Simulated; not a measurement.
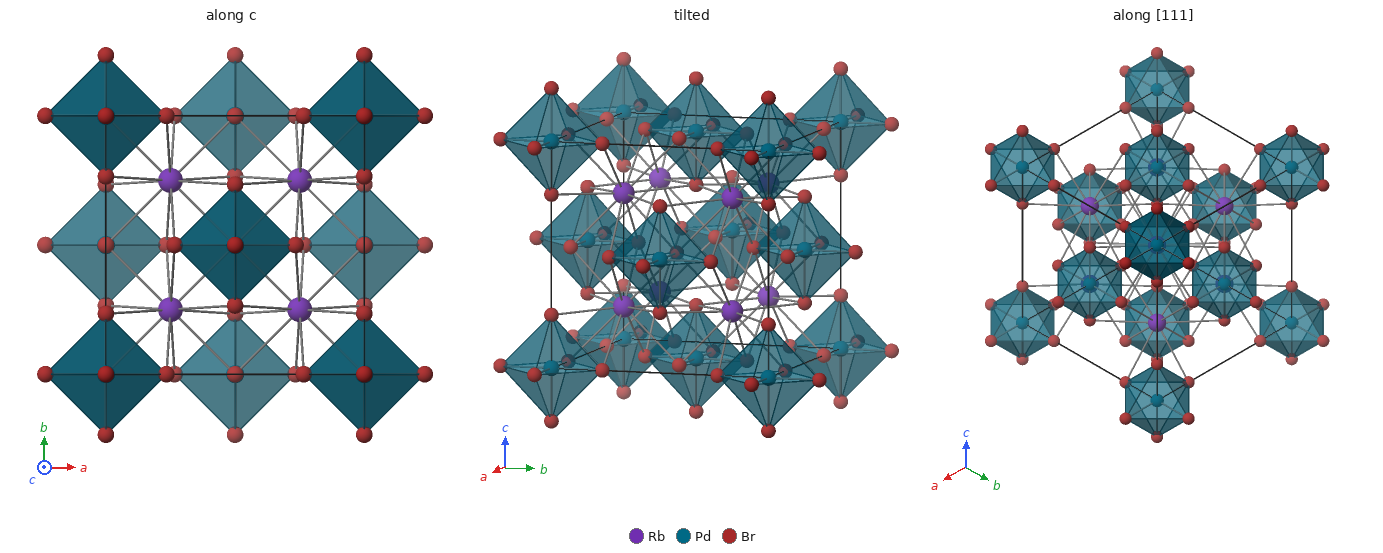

An orthographic polyhedral view of the structure, along the c axis, slightly off an axis and along [111]. The wireframe shows the conventional unit cell. A few atoms beyond the faces are included.

The composition is Rb2PdBr6.

> What is the coordination of Br?

Four Rb and one Pd in a distorted square pyramidal arrangement.

> To which atoms is each Pd bonded?

Each Pd has six Br in an octahedral arrangement.

> What is the topology of the bonding, in broad terms?

With all bonds counted the structure is a three-dimensional framework. Leaving out the bonds to Rb, what remains is separate PdBr6 groups.

> How do the coordination polyhedra connect to each other, and what are they?

The polyhedra are PdBr6 octahedra; they share no atoms with one another.

The cell started as a structure listed in the Materials Project. A relaxation with the program, DFT PBE, scalar-relativistic, plane waves, PAW gave the geometry drawn.

Timing: the PBE cell relaxation behind this (9 atoms in its input) needed 18 s on one thread of Intel Xeon 6975P-C (Granite Rapids). Command: `dft run input.yaml --threads 1 --pin off --max-ram 2048MiB --backend cpu --events-out ev --progress --plain --runs-dir out`. The host was shared, and the program was a development build.
